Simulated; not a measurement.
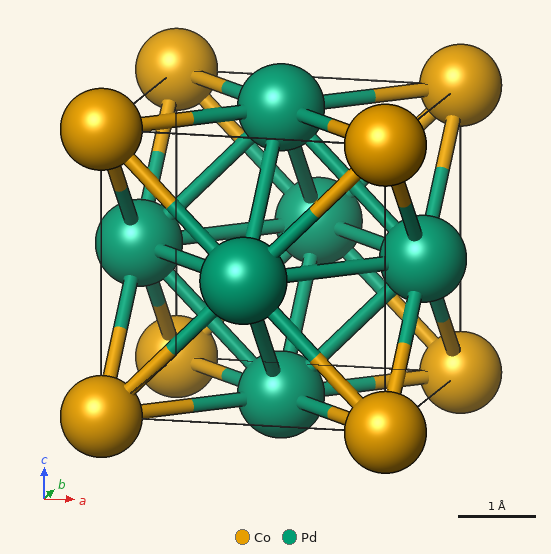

The image is a ball-and-stick drawing of a crystal, viewed slightly off an axis. The edges of the conventional unit cell are marked. Cell: a = 3.86 Å, b = 3.86 Å, c = 3.86 Å, α = 90.00°, β = 90.00°, γ = 90.00°.

The structure was taken from a structure listed in the Materials Project. Earlier steps of the study, as a rule a relaxation of our own, may have changed the cell and positions, so they can lie some per cent off the listed ones. It was the input of a calculation with the program.

### Describe the arrangement of the atoms.

The material is CoPd3. The lattice is primitive cubic and the space group Pm-3m (No. 221). In terms of structure types, this is Cu₃Au (L1₂) type. Content of the cell: 1 Co, 3 Pd (Z = 1). The Co atoms are each bonded to twelve Pd in a cuboctahedral arrangement at about 2.7 Å. Pd is linked to eight Pd and four Co in a cuboctahedral arrangement (about 2.7 Å to Pd, 2.7 Å to Co). The bonds build a three-dimensional framework.

Theory: DFT PBE, scalar-relativistic, plane waves, PAW. Numerical settings: E_cut = 420 eV, 12×12×12 k-mesh, Gaussian smearing of 0.1 eV, collinear spins.

### Which atoms carry magnetic moments in this run, and how do they order?

The state reached is ferromagnetic. Sizes: Co 2.1 μB and Pd 0.4 μB; net moment 3.1 μB in the run's cell of 4 atoms.

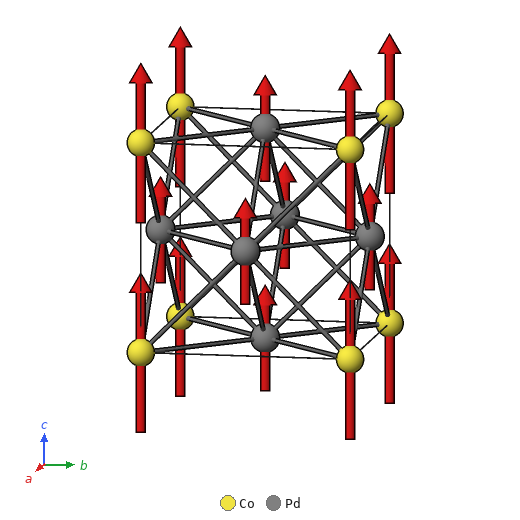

Site moments above 0.25 μB as arrows, small induced ones on non-metal atoms left out (red along the largest or up, blue against, purple across). The run's cell of 4 atoms is drawn.

### What is the band gap, if any?

A metal: bands cross the Fermi level.

### What does a Bader analysis give?

Co +0.48 e; Pd -0.16 e.

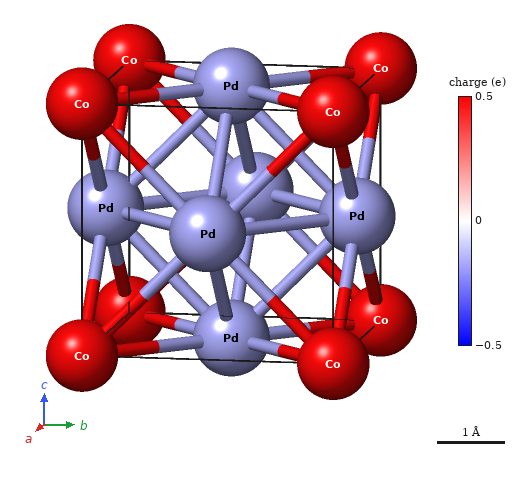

The atoms coloured by those charges. The run's cell of 4 atoms is drawn.

### Do the forces and the stress vanish for this geometry?

Yes. All forces vanish to within 0.01 eV/Å. The pressure is 0.0 GPa, close to zero.

Run time: the run behind this (4 atoms in its input, 2 SCF iterations) took 2.2 min of wall time on one thread of Arm Neoverse N1, with a peak memory of 0.55 GiB. Command: `dft run input.yaml --threads 1 --pin off --max-ram 2560MiB --backend cpu --events-out ev --progress --plain --runs-dir out`. The host was shared, so the time is rough. The program was a development build.
